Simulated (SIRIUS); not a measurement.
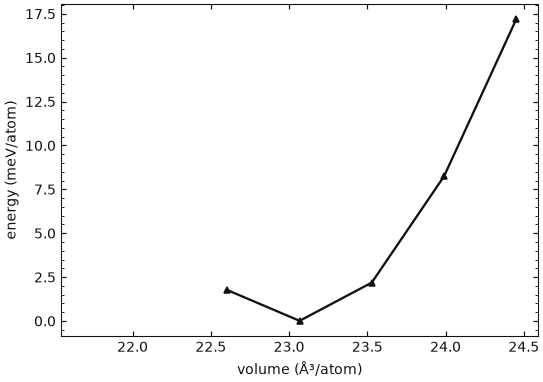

The picture above shows the energy against volume for GeS₂, space group P4_2/nmc (No. 137).

Structure:
```xyz
6
Lattice="3.4873 0.0000 0.0000 0.0000 3.4873 0.0000 0.0000 0.0000 11.3804" Properties=species:S:1:pos:R:3 pbc="T T T"
Ge    1.7437    1.7437    0.0000
Ge    0.0000    0.0000    5.6902
S     1.7437    0.0000    1.4050
S     1.7437    0.0000    7.0952
S     0.0000    1.7437    4.2852
S     0.0000    1.7437    9.9754
```

Computed with SIRIUS 7.12.0: all-electron LAPW DFT, no spin polarisation; energies at scaled volumes of the given cell, shape and fractions fixed, counted from the fit's minimum, third-order Birch-Murnaghan fit. Level: PBEsol.

```tsv
setting	value
k mesh	6×6×2
occupations	Fermi–Dirac
smearing width	0.05 eV
potentials	all electron FP LAPW
program settings	basis apw+lo standard, gk cutoff 4.04 1/bohr, pw cutoff 21 1/bohr
```

The points at volume 21.68 Å³/atom and 22.14 Å³/atom are left out of the plot. What values does the calculation give there?

```tsv
volume (Å³/atom)	energy (meV/atom)
21.68	19.58
22.14	8.26
```

Caveats: shape and atomic fractions are frozen while scaling, which makes layered, chain and framework solids too stiff.

The PBEsol equation of state behind this (6 atoms in its input) took 43 min on 2 threads of Arm Neoverse V2. The host was shared with other jobs.
